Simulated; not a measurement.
**Al16N17: nudged elastic band (part 1 of 5)**

Al16N17 (defect cell, 33 atoms in the cell), computed with DFT PBE, scalar-relativistic, plane waves, PAW, spin-polarised.

The structure derives from a Materials Project entry. It belongs to a series of runs on one base structure; here: climbing-image band for the jump of N by 1.45 A.

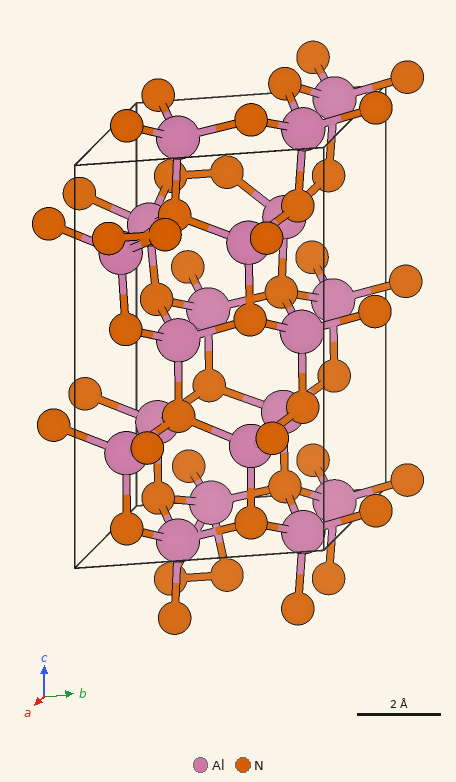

Figure 1. The starting structure (ball-and-stick view of the cell of the calculation, seen slightly off an axis; bonded neighbours outside the cell are drawn too). Near neighbours in the crystal (not all of them lie inside the picture): Al has 4 N at 1.77 to 1.94 Å; Al has 5 N at 1.84 to 2.29 Å; N has 4 Al at 1.83 to 1.94 Å; N has 3 Al at 1.77 to 2.29 Å and 1 N at 1.38 Å.

**The input**
```yaml
crystal:
  lattice:
    - [3.1302084199, -5.4216800216, 0.0]
    - [-6.2604168399, 0.0, 0.0]
    - [0.0, 0.0, -10.0360866438]
  atoms:
    - { symbol: Al, position: [0.3355164558, 0.1669587155, 0.2520194573] }
    - { symbol: Al, position: [0.3317320695, 0.1328842153, 0.7435200152] }
    - { symbol: Al, position: [0.8311697822, 0.1658354415, 0.2521304087] }
    - { symbol: Al, position: [0.807101461, 0.1372519899, 0.7470422098] }
    - { symbol: Al, position: [0.336772654, 0.6722312546, 0.2552740499] }
    - { symbol: Al, position: [0.3380850706, 0.6774582163, 0.7387341127] }
    - { symbol: Al, position: [0.8340859423, 0.6668654088, 0.2482824895] }
    - { symbol: Al, position: [0.8283684702, 0.6547217953, 0.752358251] }
    - { symbol: Al, position: [0.1673701726, 0.3410849482, 0.0186085672] }
    - { symbol: Al, position: [0.1650026468, 0.328576833, 0.4983937874] }
    - { symbol: Al, position: [0.6653781136, 0.3318199284, 0.0021148078] }
    - { symbol: Al, position: [0.6681802034, 0.3332420093, 0.4995673993] }
    - { symbol: Al, position: [0.1692733846, 0.8369911497, 0.0001425577] }
    - { symbol: Al, position: [0.1617660107, 0.8292873039, 0.4979546094] }
    - { symbol: Al, position: [0.6666995055, 0.8348951109, 0.0008591531] }
    - { symbol: Al, position: [0.669948327, 0.8299807294, 0.4989408962] }
    - { symbol: "N", position: [0.3368746325, 0.1706426505, 0.0641806848] }
    - { symbol: "N", position: [0.3339600734, 0.1636596895, 0.5572897247] }
    - { symbol: "N", position: [0.8292874216, 0.1671164199, 0.0644001334] }
    - { symbol: "N", position: [0.8324968539, 0.1639376826, 0.5596040519] }
    - { symbol: "N", position: [0.3402360074, 0.6802239967, 0.0703918619] }
    - { symbol: "N", position: [0.3331894857, 0.6641808254, 0.552895896] }
    - { symbol: "N", position: [0.8341426673, 0.6672288331, 0.0576457508] }
    - { symbol: "N", position: [0.8325849941, 0.6628283727, 0.5614857651] }
    - { symbol: "N", position: [0.1666338278, 0.3334246574, 0.309630174] }
    - { symbol: "N", position: [0.1817836219, 0.4082649279, 0.838153133], spin: -0.13 }
    - { symbol: "N", position: [0.6683193275, 0.3352864747, 0.3113825466] }
    - { symbol: "N", position: [0.6563649137, 0.3162852375, 0.8090105423] }
    - { symbol: "N", position: [0.1645546601, 0.8343893902, 0.31101692] }
    - { symbol: "N", position: [0.16184787, 0.8110364071, 0.8086702508] }
    - { symbol: "N", position: [0.6709894235, 0.8340521544, 0.3117695957] }
    - { symbol: "N", position: [0.647718279, 0.808457597, 0.8090700853] }
    - { symbol: "N", position: [0.0839861849, 0.1577215439, 0.8245363113] }
basis:
  ecutwfc: 420
  xc_grid: 2
kpoints:
  mp_grid: { grid: [2, 2, 2], shift: [0.0, 0.0, 0.0] }
hamiltonian:
  xc: pbe
scf:
  occupations: { method: gaussian, width: 0.02 }
output:
  forces: true
magnetization:
  spin_polarized: true
neb:
  images: 5
  f_tol: 0.05
  max_iterations: 70
  order_check: false
  final_atoms:
    - { symbol: Al, position: [0.3355164558, 0.1685577403, 0.2520194573] }
    - { symbol: Al, position: [0.3317320695, 0.1988478542, 0.7435200152] }
    - { symbol: Al, position: [0.8340859423, 0.1672205335, 0.2482824895] }
    - { symbol: Al, position: [0.8283684702, 0.1736466749, 0.752358251] }
    - { symbol: Al, position: [0.336772654, 0.6645413994, 0.2552740499] }
    - { symbol: Al, position: [0.3380850706, 0.6606268542, 0.7387341127] }
    - { symbol: Al, position: [0.8311697822, 0.6653343407, 0.2521304087] }
    - { symbol: Al, position: [0.807101461, 0.669849471, 0.7470422098] }
    - { symbol: Al, position: [0.1692733846, 0.3322822348, 0.0001425577] }
    - { symbol: Al, position: [0.1617660107, 0.3324787069, 0.4979546094] }
    - { symbol: Al, position: [0.6653781136, 0.3335581851, 0.0021148078] }
    - { symbol: Al, position: [0.6681802034, 0.3349381942, 0.4995673993] }
    - { symbol: Al, position: [0.1673701726, 0.8262852244, 0.0186085672] }
    - { symbol: Al, position: [0.1650026468, 0.8364258138, 0.4983937874] }
    - { symbol: Al, position: [0.6666995055, 0.8318043945, 0.0008591531] }
    - { symbol: Al, position: [0.669948327, 0.8399675977, 0.4989408962] }
    - { symbol: "N", position: [0.3368746325, 0.166231982, 0.0641806848] }
    - { symbol: "N", position: [0.3339600734, 0.1703003839, 0.5572897247] }
    - { symbol: "N", position: [0.8341426673, 0.1669138341, 0.0576457508] }
    - { symbol: "N", position: [0.8325849941, 0.1697566214, 0.5614857651] }
    - { symbol: "N", position: [0.3402360074, 0.6600120108, 0.0703918619] }
    - { symbol: "N", position: [0.3331894857, 0.6690086603, 0.552895896] }
    - { symbol: "N", position: [0.8292874216, 0.6621710017, 0.0644001334] }
    - { symbol: "N", position: [0.8324968539, 0.6685591712, 0.5596040519] }
    - { symbol: "N", position: [0.1645546601, 0.3301652699, 0.31101692] }
    - { symbol: "N", position: [0.16184787, 0.3508114629, 0.8086702508] }
    - { symbol: "N", position: [0.6683193275, 0.3330328528, 0.3113825466] }
    - { symbol: "N", position: [0.6563649137, 0.3400796761, 0.8090105423] }
    - { symbol: "N", position: [0.1666338278, 0.8332091704, 0.309630174] }
    - { symbol: "N", position: [0.1817836219, 0.773518694, 0.838153133] }
    - { symbol: "N", position: [0.6709894235, 0.8369372692, 0.3117695957] }
    - { symbol: "N", position: [0.647718279, 0.8392606819, 0.8090700853] }
    - { symbol: "N", position: [0.0839861849, -0.073735359, 0.8245363113] }
```

Machine: 4 threads of Arm Neoverse V1, 24 GiB of memory available, shared host.

Command:
```bash
dft run input.yaml --threads 4 --pin off --max-ram 8192MiB --backend cpu --events-out ev --progress --plain --runs-dir out
```

**What the program printed**
```
Warning: neb: disabling space-group detection — the band's intermediate images generally break the endpoint symmetry, so no spatial operation reduces the k-mesh or symmetrises the density, except that a semilocal band can use its path's symmetry ahead of convergence; time reversal is kept, so that k and −k are solved as one point where they differ and the mesh holds both, and exact exchange and, on two spinor components, a DFT+U term hold to it where the run has them: on two components no moment then forms, and a state that bears one, which a typed moment (crystal.atoms[].spin; refused beside efield: under a hybrid functional) reaches, can lie lower, under hf by electronvolts; crystal.symmetry.detect: false (a key that needs symmetry detection or time reversal refuses this as the deck is read) with time_reversal: false beside it drops time reversal too
Engine: dft, aarch64-unknown-linux-gnu
Pseudopotentials: kind: paw
Pseudopotential: Al, paw, valence charge 3, recommended cutoff 420 eV (normal), Al.paw
Pseudopotential: N, paw, valence charge 5, recommended cutoff 420 eV (normal), N.paw
Functional definition: PBE
  parameter kappa = 0.804
  parameter beta = 0.06672455060314922
  exchange = pbe_x(kappa = kappa, mu = beta*pi^2/3)
  correlation = pbe_c(beta = beta)
parallel-image band execution: 4 concurrent image workers
NEB image 0
Crystal: 33 atoms, lattice volume = 340.645 Å³
Basis set: ecut = 420 eV, 6705 PW (Γ), exchange–correlation on 90×90×144 points (8 copies of the dense FFT grid, shifted against one another)
Bands: 100, of which v1, the nominal top of the filled ones, is band 67 counted from 1 (66 counted from 0)
Symmetry: 1 space group operations
k-points: 8
Non-local potential: Al, projectors of the file, l = 0: 2, l = 1: 2, l = 2: 1
Non-local potential: N, projectors of the file, l = 0: 2, l = 1: 2, l = 2: 1
PAW form: soft (Blöchl's): semilocal exchange-correlation on the pseudo side does not see the compensation charge
PAW one-centre angular grid: Al, 110 points (default); XC on 64 Gauss nodes
PAW one-centre angular grid: N, 110 points (default); XC on 64 Gauss nodes
Initial density: superposition of atomic densities (chi_scale 0.1, normalization cell, long waves kept (reshape's long-wave potential 0.32 eV rms))
Starting moments: Σ|m| = 0.13 μB on 1 of 33 sites
Initial wavefunctions: pseudopotential atomic-orbital guess
Functional: x = pbe(κ = 0.804, μ = 0.2195149727645171), c = pbe(β = 0.06672455060314922)
SCF iter   1: F=—  HF=-15189.992854 eV  |F-HF|=—  |Δ(HF+E_count)|=         —  Δρ=7.00e-2 (↑7.00e-2 ↓6.98e-2)  dr2=8.06e1  dr2_m=5.42e-3  M=-0.018 μB ∫|m|=0.038 μB  β_m=0.30  ethr=3.10e-3  ⟨swp⟩=6.0  Hψ=6766  notcnv=0  defer=136
preconditioner: auto → Resta (q_TF=auto, 2.332 Å⁻¹)  ε∞=3.7  [insulator: Δε(μ)=0.050 eV  Ē_g=14.241 eV  σ=0.020 eV  W_gap=0.93  n_scr=72 (ndim 8)  ℏωp=23.2 eV  f_vac=0.000  D(μ)=2.83/eV (n_scr^D=8)  ε∞_Penn≈3.7]
spin=Collinear: Resta preconditioning applied to the charge; magnetization (m = ρ↑ − ρ↓) channel mixes plain (no charge-response kernel on spin).
SCF iter   2: F=—  HF=-15171.583732 eV  |F-HF|=—  |Δ(HF+E_count)|=    1.84e1  Δρ=3.37e-2 (↑3.37e-2 ↓3.35e-2)  dr2=1.91e1  dr2_m=3.83e-3  M=-0.000 μB ∫|m|=0.030 μB  β_m=0.30  ethr=3.10e-3  ⟨swp⟩=2.9  Hψ=3080  notcnv=0  defer=420
SCF iter   3: F=—  HF=-15166.644130 eV  |F-HF|=—  |Δ(HF+E_count)|=    4.94e0  Δρ=1.73e-2 (↑1.73e-2 ↓1.72e-2)  dr2=2.12e0  dr2_m=2.17e-3  M=-0.000 μB ∫|m|=0.024 μB  β_m=0.30  ethr=3.10e-3  ⟨swp⟩=2.2  Hψ=2974  notcnv=0  defer=418
SCF iter   4: F=—  HF=-15166.347021 eV  |F-HF|=—  |Δ(HF+E_count)|=   2.97e-1  Δρ=3.52e-3 (↑3.14e-3 ↓3.52e-3)  dr2=9.95e-2  dr2_m=1.22e-3  M=-0.001 μB ∫|m|=0.018 μB  β_m=0.30  ethr=1.60e-3  ⟨swp⟩=2.6  Hψ=2168  notcnv=0  defer=422
SCF iter   5: F=—  HF=-15166.364359 eV  |F-HF|=—  |Δ(HF+E_count)|=   1.73e-2  Δρ=1.75e-3 (↑1.50e-3 ↓1.75e-3)  dr2=1.97e-2  dr2_m=7.20e-4  M=-0.001 μB ∫|m|=0.014 μB  β_m=0.30  ethr=7.48e-5  ⟨swp⟩=2.2  Hψ=1564  notcnv=0  defer=422
SCF iter   6: F=—  HF=-15166.369252 eV  |F-HF|=—  |Δ(HF+E_count)|=   4.89e-3  Δρ=8.89e-4 (↑8.89e-4 ↓8.41e-4)  dr2=4.55e-3  dr2_m=4.17e-4  M=-0.000 μB ∫|m|=0.012 μB  β_m=0.30  ethr=1.48e-5  ⟨swp⟩=2.0  Hψ=2408  notcnv=0  defer=422
SCF iter   7: F=—  HF=-15166.372342 eV  |F-HF|=—  |Δ(HF+E_count)|=   3.09e-3  Δρ=3.67e-4 (↑3.67e-4 ↓3.45e-4)  dr2=5.13e-4  dr2_m=2.46e-4  M=-0.000 μB ∫|m|=0.009 μB  β_m=0.30  ethr=3.42e-6  ⟨swp⟩=2.0  Hψ=2656  notcnv=0  defer=422
Mixer restart at iter 7: flushing history
spin-set hold released at iteration 7 (site moments contracting): the magnetisation degrees of freedom join the quasi-Newton model from the next iteration; the mixer history was flushed
SCF iter   8: F=—  HF=-15166.372534 eV  |F-HF|=—  |Δ(HF+E_count)|=   1.91e-4  Δρ=2.78e-4 (↑2.78e-4 ↓2.59e-4)  dr2=2.78e-4  dr2_m=1.48e-4  M=-0.000 μB ∫|m|=0.007 μB  β_m=0.65  ethr=3.86e-7  ⟨swp⟩=1.6  Hψ=1191  notcnv=0  defer=422
SCF iter   9: F=—  HF=-15166.372900 eV  |F-HF|=—  |Δ(HF+E_count)|=   3.67e-4  Δρ=7.17e-5 (↑4.47e-5 ↓7.17e-5)  dr2=3.74e-5  dr2_m=3.58e-6  M=-0.000 μB ∫|m|=0.002 μB  β_m=0.63  ethr=2.09e-7  ⟨swp⟩=2.0  Hψ=2244  notcnv=0  defer=422
SCF iter  10: F=—  HF=-15166.372179 eV  |F-HF|=—  |Δ(HF+E_count)|=   7.22e-4  Δρ=2.04e-5 (↑2.04e-5 ↓1.53e-5)  dr2=3.29e-6  dr2_m=2.52e-7  M=0.000 μB ∫|m|=0.000 μB  β_m=0.68  ethr=2.81e-8  ⟨swp⟩=2.0  Hψ=2395  notcnv=0  defer=422
SCF iter  11: F=—  HF=-15166.372179 eV  |F-HF|=—  |Δ(HF+E_count)|=   8.17e-7  Δρ=6.90e-6 (↑6.90e-6 ↓6.52e-6)  dr2=3.76e-7  dr2_m=3.82e-8  M=0.000 μB ∫|m|=0.000 μB  β_m=0.71  ethr=2.47e-9  ⟨swp⟩=2.0  Hψ=2242  notcnv=0  defer=422
iter 12 did not close the SCF: its close was put off for a magnetic moment that had not settled (scf_convergence_deferred on its scf_iter line)
SCF iter  12: F=-15166.372180 eV  HF=-15166.372180 eV  |F-HF|=1.81e-9  |Δ(HF+E_count)|=   1.10e-7  Δρ=1.81e-6 (↑1.43e-6 ↓1.81e-6)  dr2=2.02e-8  dr2_m=2.87e-9  M=0.000 μB ∫|m|=0.000 μB  β_m=0.76  ethr=7.52e-11  ⟨swp⟩=4.0  Hψ=4728  notcnv=0
iter 13 did not close the SCF: its close was put off for a magnetic moment that had not settled (scf_convergence_deferred on its scf_iter line)
SCF iter  13: F=-15166.372180 eV  HF=-15166.372180 eV  |F-HF|=3.25e-9  |Δ(HF+E_count)|=   5.97e-9  Δρ=7.84e-7 (↑7.84e-7 ↓6.63e-7)  dr2=5.37e-9  dr2_m=4.74e-10  M=0.000 μB ∫|m|=0.000 μB  β_m=0.71  ethr=1.52e-11  ⟨swp⟩=1.0  Hψ=3906  notcnv=0
iter 14 did not close the SCF: its close was put off for a magnetic moment that had not settled (scf_convergence_deferred on its scf_iter line)
SCF iter  14: F=-15166.372180 eV  HF=-15166.372180 eV  |F-HF|=6.55e-11  |Δ(HF+E_count)|=  2.56e-10  Δρ=3.00e-7 (↑2.83e-7 ↓3.00e-7)  dr2=3.77e-10  dr2_m=1.77e-10  M=-0.000 μB ∫|m|=0.000 μB  β_m=0.79  ethr=4.04e-12  ⟨swp⟩=1.0  Hψ=3906  notcnv=0
SCF iter  15: F=-15166.372180 eV  HF=-15166.372180 eV  |F-HF|=1.09e-11  |Δ(HF+E_count)|=  2.86e-10  Δρ=1.37e-7 (↑1.37e-7 ↓1.31e-7)  dr2=5.27e-11  dr2_m=4.41e-11  M=-0.000 μB ∫|m|=0.000 μB  ethr=1.00e-12  ⟨swp⟩=1.0  Hψ=3906  notcnv=0
WARN: the starting moments were not kept: the SCF closed with an absolute magnetisation of 1.4e-5 μB, where they sum to 0.13 μB in size (1 site). That is at most 0.1 of that sum. Measured as dr2_m measures the in/out step, that magnetisation stands 6.6e-11 eV from none, at or under the dr2_threshold of 1.0e-7 eV: it is no larger than a step whose dr2_m would equal this threshold. The system may hold no moment; this SCF shows only that its start led to no more than that. To try another start: raise the starting moments (crystal.atoms[].spin, magnetization.per_species, magnetization.initial_magnetization, or on a non-collinear deck that types none of these the spinor_matrix: blocks that start its atoms; where the total moment is fixed, keep their sum and leave initial_magnetization as it is; typed ones take the place of any that the run laid by itself, positive ones on a crystal's lanthanoids without a Hubbard term where scf.initial_density.shell_occupations: [] is typed) or, if the notice of its spin-set hold's release reads "site moments contracting" or "site moments show no strong build", lengthen the hold (scf.mixing.spin_hold: { on: { confirm: 4 } }). Each may lead to a state that holds a moment. A second SCF, from the converged charge density, with the starting moments and any scf.initial_density.shell_occupations laid on it anew, would have followed, and was not run: the deck does not ask for one (magnetization.retry_lost_moments is false, the default). To let it run, set magnetization.retry_lost_moments: true and run the deck again, where that key's refused combinations let it; where memory then withholds it, that run's warning says so.
SCF 1 converged in 15 iterations: F = -15166.372180 eV  dr2 = 5.27e-11
  greatest PAW one-centre occupation: 0.815 electrons in one spin orbital (limit 2), on the N atom at site 32 (counted from 0), in its partial waves of l = 0
NSCF: frozen V_eff on 8 k-points
NEB image 6
```
